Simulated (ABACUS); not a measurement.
**Run report: GaAs, geometry relaxation (part 2 of 2)**

GaAs (F-43m, 2 atoms in the cell); Kohn-Sham DFT of a periodic cell, PBE, PseudoDojo NC SR 0.5 PBE stringent, no spin polarisation (ABACUS 3.10.1); cutoff 1551.05 eV, 7×7×7 k-mesh, fermi-dirac of 0.05 eV. The structure derives from an entry of the Crystallography Open Database.

Geometry of the input (Å; fractional positions):
```
-2.8268  0.0000  2.8268
0.0000  2.8268  2.8268
-2.8268  2.8268  0.0000
As 0.2500  0.2500  0.2500
Ga 0.0000  0.0000  0.0000
```

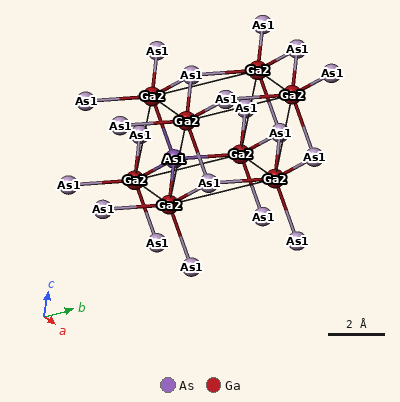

Figure 1. The geometry at step 1 of the log (ball-and-stick view of the cell of the calculation, seen slightly off an axis; neighbours outside the cell are drawn fainter; atoms are numbered from 1 in the order of the input).

**The program's output, continued**
```
----------------------------------------------------------
 E_KohnSham     -1107.2074478111     -15064.3301582682
 E_Harris       -1107.2051390741     -15064.2987462908
 E_Fermi        0.7430121918         10.1091994919
----------------------------------------------------------

 LCAO ALGORITHM --------------- ION=   1  ELEC=   6--------------------------------

 Density error is 3.93742267554e-05
----------------------------------------------------------
     Energy           Rydberg                 eV
----------------------------------------------------------
 E_KohnSham     -1107.2074481238     -15064.3301625227
 E_Harris       -1107.2038240596     -15064.2808545996
 E_Fermi        0.7430863473         10.1102084295
----------------------------------------------------------

 LCAO ALGORITHM --------------- ION=   1  ELEC=   7--------------------------------

 Density error is 3.26705896257e-06
----------------------------------------------------------
     Energy           Rydberg                 eV
----------------------------------------------------------
 E_KohnSham     -1107.2074481515     -15064.3301629003
 E_Harris       -1107.2071559527     -15064.3261873315
 E_Fermi        0.7431534867         10.1111219071
----------------------------------------------------------

 LCAO ALGORITHM --------------- ION=   1  ELEC=   8--------------------------------

 Density error is 2.71481303176e-07
----------------------------------------------------------
     Energy           Rydberg                 eV
----------------------------------------------------------
 E_KohnSham     -1107.2074481518     -15064.3301629041
 E_Harris       -1107.2074944831     -15064.3307932735
 E_Fermi        0.7431597067         10.1112065348
----------------------------------------------------------

 LCAO ALGORITHM --------------- ION=   1  ELEC=   9--------------------------------

 Density error is 7.79675546915e-08
----------------------------------------------------------
     Energy           Rydberg                 eV
----------------------------------------------------------
 E_KohnSham     -1107.2074481518     -15064.3301629040
 E_KS(sigma->0) -1107.2074468515     -15064.3301452128
 E_Harris       -1107.2074406446     -15064.3300607631
 E_band         -154.5473599455      -2102.7247061160
 E_one_elec     -990.1752007041      -13472.0247478692
 E_Hartree      478.7725616461       6514.0348844427
 E_xc           -107.0352968278      -1456.2899239793
 E_Ewald        -488.7695096654      -6650.0503401158
 E_entropy(-TS) -0.0000026006        -0.0000353824
 E_descf        0.0000000000         0.0000000000
 E_exx          0.0000000000         0.0000000000
 E_Fermi        0.7431592879         10.1112008372
----------------------------------------------------------

 charge density convergence is achieved
 final etot is -15064.330163 eV
 EFERMI = 10.111200837 eV

 STATE ENERGY(eV) AND OCCUPATIONS    NSPIN == 1
[... levels at 20 further k points ...]

 correction force for each atom along direction 1 is 0.00141862
 correction force for each atom along direction 2 is -0.00257540
 correction force for each atom along direction 3 is -0.00131369
------------------------------------------------------------------------------------------
 TOTAL-FORCE (eV/Angstrom)
------------------------------------------------------------------------------------------
                       As1         0.0000000000         0.0000000000         0.0000000000
                       Ga1         0.0000000000         0.0000000000         0.0000000000
------------------------------------------------------------------------------------------

----------------------------------------------------------------
 TOTAL-STRESS (KBAR)
----------------------------------------------------------------
        36.0382653412         0.0000000000         0.0000000000
         0.0000000000        36.0382653412        -0.0000000000
         0.0000000000        -0.0000000000        36.0382653412
----------------------------------------------------------------
 TOTAL-PRESSURE: 36.038265 KBAR

 Largest gradient in force is 0.000000 eV/A.
 Threshold is 0.010000 eV/A.

 Largest gradient in stress is 36.038265 kbar.
 Threshold is 1.000000 kbar.

 Relaxation is not converged yet!
DIRECT COORDINATES
    atom                   x                   y                   z     mag                  vx                  vy                  vz
taud_As1            0.2500000000        0.2500000000        0.2500000000  0.0000        0.0000000000        0.0000000000        0.0000000000
taud_Ga1            0.0000000000        0.0000000000        0.0000000000  0.0000        0.0000000000        0.0000000000        0.0000000000

                          Volume (Bohr^3) = 328.716948
                             Volume (A^3) = 48.710768

 Lattice vectors: (Cartesian coordinate: in unit of a_0)
            -0.512703           +0.000000           +0.512703
            +0.000000           +0.512703           +0.512703
            -0.512703           +0.512703           +0.000000
 Reciprocal vectors: (Cartesian coordinate: in unit of 2 pi/a_0)
            -0.975224           -0.975224           +0.975224
            +0.975224           +0.975224           +0.975224
            -0.975224           +0.975224           -0.975224

 -------------------------------------------
 STEP OF RELAXATION : 2
 -------------------------------------------

[... set-up of the moved cell ...]

 LCAO ALGORITHM --------------- ION=   2  ELEC=   1--------------------------------

 Density error is 0.000967387061
----------------------------------------------------------
     Energy           Rydberg                 eV
----------------------------------------------------------
 E_KohnSham     -1107.2090065370     -15064.3513658225
 E_Harris       -1107.3138025980     -15065.7771893793
 E_Fermi        0.6462202083         8.7922769951
----------------------------------------------------------

[... 6 further cycles ...]
 LCAO ALGORITHM --------------- ION=   2  ELEC=   8--------------------------------

 Density error is 0.000000014616
----------------------------------------------------------
     Energy           Rydberg                 eV
----------------------------------------------------------
 E_KohnSham     -1107.2090162303     -15064.3514977060
 E_KS(sigma->0) -1107.2089899794     -15064.3511405450
 E_Harris       -1107.2090162970     -15064.3514986135
 E_band         -157.7575689582      -2146.4018404595
 E_one_elec     -1011.2362590485     -13758.5751472642
 E_Hartree      487.6459278701       6634.7632255305
 E_xc           -106.9590036470      -1455.2519020022
 E_Ewald        -476.6596289031      -6485.2869596482
 E_entropy(-TS) -0.0000525017        -0.0007143219
 E_descf        0.0000000000         0.0000000000
 E_exx          0.0000000000         0.0000000000
 E_Fermi        0.6446934642         8.7715045770
----------------------------------------------------------

 charge density convergence is achieved
 final etot is -15064.35149770597 eV
 EFERMI = 8.77150457702 eV

 STATE ENERGY(eV) AND OCCUPATIONS    NSPIN == 1
[... levels at 20 further k points ...]

 correction force for each atom along direction 1 is 0.000935
 correction force for each atom along direction 2 is -0.001148
 correction force for each atom along direction 3 is -0.000741
------------------------------------------------------------------------------------------
 TOTAL-FORCE (eV/Angstrom)
------------------------------------------------------------------------------------------
                       As1         0.0000000000         0.0000000000         0.0000000000
                       Ga1         0.0000000000         0.0000000000         0.0000000000
------------------------------------------------------------------------------------------

----------------------------------------------------------------
 TOTAL-STRESS (KBAR)
----------------------------------------------------------------
       -11.8834856018         0.0000000000        -0.0000000000
         0.0000000000       -11.8834856018         0.0000000000
        -0.0000000000        -0.0000000000       -11.8834856018
----------------------------------------------------------------
 TOTAL-PRESSURE: -11.883486 KBAR

 Largest gradient in force is 0.000000 eV/A.
 Threshold is 0.010000 eV/A.

 Largest gradient in stress is 11.883486 kbar.
 Threshold is 1.000000 kbar.

 Relaxation is not converged yet!
DIRECT COORDINATES
    atom                   x                   y                   z     mag                  vx                  vy                  vz
taud_As1            0.2500000000        0.2500000000        0.2500000000  0.0000        0.0000000000        0.0000000000        0.0000000000
taud_Ga1            0.0000000000        0.0000000000        0.0000000000  0.0000        0.0000000000        0.0000000000        0.0000000000

                          Volume (Bohr^3) = 321.290218
                             Volume (A^3) = 47.610241

 Lattice vectors: (Cartesian coordinate: in unit of a_0)
            -0.508812           +0.000000           +0.508812
            +0.000000           +0.508812           +0.508812
            -0.508812           +0.508812           +0.000000
 Reciprocal vectors: (Cartesian coordinate: in unit of 2 pi/a_0)
            -0.982681           -0.982681           +0.982681
            +0.982681           +0.982681           +0.982681
            -0.982681           +0.982681           -0.982681

 -------------------------------------------
 STEP OF RELAXATION : 3
 -------------------------------------------

[... set-up of the moved cell ...]

 LCAO ALGORITHM --------------- ION=   3  ELEC=   1--------------------------------

 Density error is 0.001278966832
----------------------------------------------------------
     Energy           Rydberg                 eV
----------------------------------------------------------
 E_KohnSham     -1107.2094077047     -15064.3568239885
 E_Harris       -1107.0678619387     -15062.4309950432
 E_Fermi        0.6702671892         9.1194529554
----------------------------------------------------------

[... 6 further cycles ...]
 LCAO ALGORITHM --------------- ION=   3  ELEC=   8--------------------------------

 Density error is 0.000000018583
----------------------------------------------------------
     Energy           Rydberg                 eV
----------------------------------------------------------
 E_KohnSham     -1107.2094225573     -15064.3570260691
 E_KS(sigma->0) -1107.2094029091     -15064.3567587414
 E_Harris       -1107.2094232158     -15064.3570350277
 E_band         -156.8049477779      -2133.4407643723
 E_one_elec     -1004.8858525701     -13672.1734345419
 E_Hartree      484.9624460208       6598.2525819001
 E_xc           -106.9815733168      -1455.5589781137
 E_Ewald        -480.3044033947      -6534.8766606581
 E_entropy(-TS) -0.0000392964        -0.0005346555
 E_descf        0.0000000000         0.0000000000
 E_exx          0.0000000000         0.0000000000
 E_Fermi        0.6723734411         9.1481099830
----------------------------------------------------------

 charge density convergence is achieved
 final etot is -15064.35702606913 eV
 EFERMI = 9.14810998299 eV

 STATE ENERGY(eV) AND OCCUPATIONS    NSPIN == 1
 1/20 kpoint (Cartesian) = 0.00000 0.00000 0.00000 (1559 pws)
       1    -175.721043       0.005831
       2    -134.642063       0.005831
       3    -119.092386       0.005831
       4    -119.092386       0.005831
       5    -119.092386       0.005831
       6     -85.346031       0.005831
       7     -85.346031       0.005831
       8     -85.346031       0.005831
       9     -26.084472       0.005831
      10     -26.084472       0.005831
      11     -26.084472       0.005831
      12     -26.075915       0.005831
      13     -26.075915       0.005831
      14      -5.698100       0.005831
      15      -5.698100       0.005831
      16      -5.698100       0.005831
      17      -5.633176       0.005831
      18      -5.633176       0.005831
      19      -3.322388       0.005831
      20       9.047252       0.005146
      21       9.047252       0.005146
      22       9.047252       0.005146
      23       9.176222       0.002117
      24      12.783133       0.000000
      25      12.783133       0.000000
      26      12.783133       0.000000
      27      16.644329       0.000000

 2/20 kpoint (Cartesian) = -0.14038 0.14038 0.14038 (1558 pws)
       1    -175.721043       0.046647
       2    -134.642065       0.046647
       3    -119.092392       0.046647
       4    -119.092388       0.046647
       5    -119.092388       0.046647
       6     -85.346179       0.046647
       7     -85.346076       0.046647
       8     -85.346076       0.046647
       9     -26.084444       0.046647
      10     -26.084343       0.046647
      11     -26.084343       0.046647
      12     -26.075885       0.046647
      13     -26.075885       0.046647
      14      -5.711148       0.046647
      15      -5.694287       0.046647
      16      -5.694287       0.046647
      17      -5.633196       0.046647
      18      -5.633196       0.046647
      19      -3.103847       0.046647
      20       6.743909       0.046647
      21       8.775753       0.046620
      22       8.775753       0.046620
      23      10.449211       0.000000
      24      13.191644       0.000000
      25      13.191644       0.000000
      26      13.332665       0.000000
      27      17.751932       0.000000

 3/20 kpoint (Cartesian) = -0.28077 0.28077 0.28077 (1560 pws)
       1    -175.721043       0.046647
       2    -134.642067       0.046647
       3    -119.092404       0.046647
       4    -119.092391       0.046647
       5    -119.092391       0.046647
       6     -85.346443       0.046647
       7     -85.346173       0.046647
       8     -85.346173       0.046647
       9     -26.084381       0.046647
      10     -26.084061       0.046647
      11     -26.084061       0.046647
      12     -26.075808       0.046647
      13     -26.075808       0.046647
      14      -5.738279       0.046647
      15      -5.686848       0.046647
      16      -5.686848       0.046647
      17      -5.632098       0.046647
      18      -5.632098       0.046647
      19      -2.511885       0.046647
      20       4.477950       0.046647
      21       8.311231       0.046647
      22       8.311231       0.046647
      23      10.240115       0.000000
      24      13.685661       0.000000
      25      13.685661       0.000000
      26      15.347057       0.000000
      27      18.002267       0.000000

 4/20 kpoint (Cartesian) = -0.42115 0.42115 0.42115 (1562 pws)
       1    -175.721043       0.046647
       2    -134.642068       0.046647
       3    -119.092413       0.046647
       4    -119.092394       0.046647
       5    -119.092394       0.046647
       6     -85.346586       0.046647
       7     -85.346247       0.046647
       8     -85.346247       0.046647
       9     -26.084333       0.046647
      10     -26.083846       0.046647
      11     -26.083846       0.046647
      12     -26.075736       0.046647
      13     -26.075736       0.046647
      14      -5.758292       0.046647
      15      -5.682294       0.046647
      16      -5.682294       0.046647
      17      -5.629800       0.046647
      18      -5.629800       0.046647
      19      -1.845258       0.046647
      20       2.922921       0.046647
      21       8.020457       0.046647
      22       8.020457       0.046647
      23       9.948942       0.000000
      24      13.699890       0.000000
      25      13.699890       0.000000
      26      16.844184       0.000000
      27      18.544346       0.000000

 5/20 kpoint (Cartesian) = 0.00000 0.00000 0.28077 (1561 pws)
       1    -175.721043       0.034985
       2    -134.642065       0.034985
       3    -119.092392       0.034985
       4    -119.092389       0.034985
       5    -119.092389       0.034985
       6     -85.346197       0.034985
       7     -85.346104       0.034985
       8     -85.346104       0.034985
       9     -26.084604       0.034985
      10     -26.084213       0.034985
      11     -26.084213       0.034985
      12     -26.075982       0.034985
      13     -26.075770       0.034985
      14      -5.719050       0.034985
      15      -5.690534       0.034985
      16      -5.690534       0.034985
      17      -5.636098       0.034985
      18      -5.631095       0.034985
      19      -3.030752       0.034985
      20       6.681656       0.034985
      21       8.306994       0.034985
      22       8.306994       0.034985
      23      11.327304       0.000000
      24      12.066219       0.000000
      25      13.910642       0.000000
      26      13.910642       0.000000
      27      16.856791       0.000000

 6/20 kpoint (Cartesian) = -0.42115 0.14038 0.14038 (1567 pws)
       1    -175.721043       0.139942
       2    -134.642067       0.139942
       3    -119.092401       0.139942
       4    -119.092392       0.139942
       5    -119.092392       0.139942
       6     -85.346399       0.139942
       7     -85.346189       0.139942
       8     -85.346179       0.139942
       9     -26.084611       0.139942
      10     -26.083971       0.139942
      11     -26.083928       0.139942
      12     -26.075991       0.139942
      13     -26.075647       0.139942
      14      -5.740641       0.139942
      15      -5.684096       0.139942
      16      -5.682547       0.139942
      17      -5.638062       0.139942
      18      -5.629191       0.139942
      19      -2.558455       0.139942
      20       4.982520       0.139942
      21       7.682655       0.139942
      22       7.809538       0.139942
      23      11.467971       0.000000
      24      12.515747       0.000000
      25      14.643821       0.000000
      26      14.678941       0.000000
      27      17.088432       0.000000

[... levels at 14 further k points ...]

 correction force for each atom along direction 1 is 0.001092
 correction force for each atom along direction 2 is -0.001525
 correction force for each atom along direction 3 is -0.000913
------------------------------------------------------------------------------------------
 TOTAL-FORCE (eV/Angstrom)
------------------------------------------------------------------------------------------
                       As1         0.0000000000         0.0000000000         0.0000000000
                       Ga1         0.0000000000         0.0000000000         0.0000000000
------------------------------------------------------------------------------------------

----------------------------------------------------------------
 TOTAL-STRESS (KBAR)
----------------------------------------------------------------
         0.5896325597        -0.0000000000        -0.0000000000
         0.0000000000         0.5896325597         0.0000000000
         0.0000000000         0.0000000000         0.5896325597
----------------------------------------------------------------
 TOTAL-PRESSURE: 0.589633 KBAR

 Largest gradient in force is 0.000000 eV/A.
 Threshold is 0.010000 eV/A.

 Largest gradient in stress is 0.589633 kbar.
 Threshold is 1.000000 kbar.

 Relaxation is converged!

 --------------------------------------------
 !FINAL_ETOT_IS -15064.3570260691303702 eV
 --------------------------------------------
```

**Trajectory as extended XYZ (Å, eV, eV/Å), 3 frames, from step=0 to step=2**
```
2
Lattice="-2.8268 0.0000 2.8268 0.0000 2.8268 2.8268 -2.8268 2.8268 0.0000" Properties=species:S:1:pos:R:3:forces:R:3 step=0 energy=-15064.33016 pressure_GPa=3.60
As   -1.4134    1.4134    1.4134    0.0000   0.0000   0.0000
Ga    0.0000    0.0000    0.0000    0.0000   0.0000   0.0000
2
Lattice="-2.8987 0.0000 2.8987 0.0000 2.8987 2.8987 -2.8987 2.8987 0.0000" Properties=species:S:1:pos:R:3:forces:R:3 step=1 energy=-15064.35150 pressure_GPa=-1.19
As   -1.4493    1.4493    1.4493    0.0000   0.0000   0.0000
Ga    0.0000    0.0000    0.0000    0.0000   0.0000   0.0000
2
Lattice="-2.8767 0.0000 2.8767 0.0000 2.8767 2.8767 -2.8767 2.8767 0.0000" Properties=species:S:1:pos:R:3:forces:R:3 step=2 energy=-15064.35703 pressure_GPa=0.06
As   -1.4383    1.4383    1.4383    0.0000   0.0000   0.0000
Ga    0.0000    0.0000    0.0000    0.0000   0.0000   0.0000
```

**Results in brief**

```json
{"quantity": "outcome", "value": "converged"}
{"quantity": "space group (tolerance 0.01 Å)", "value": "F-43m (216)"}
{"quantity": "electrons treated", "value": "44"}
{"quantity": "free energy", "value": "−15064.3570 eV"}
{"quantity": "Fermi energy", "value": "9.148 eV"}
{"quantity": "pressure", "value": "0.06 GPa"}
{"quantity": "final volume", "value": "47.61 Å³"}
{"quantity": "largest force (length of the vector) at the end", "value": "under 0.001 eV/Å"}
{"quantity": "final cell", "value": "a = 4.068 Å, b = 4.068 Å, c = 4.068 Å, α = 60.00°, β = 60.00°, γ = 60.00°"}
{"quantity": "hardware", "value": "4 threads of Intel Xeon @ 2.50GHz (Skylake/Cascade Lake), 16 GiB of memory available, shared host"}
```

**Notes**

Points of doubt noted for this run: home made orbitals.
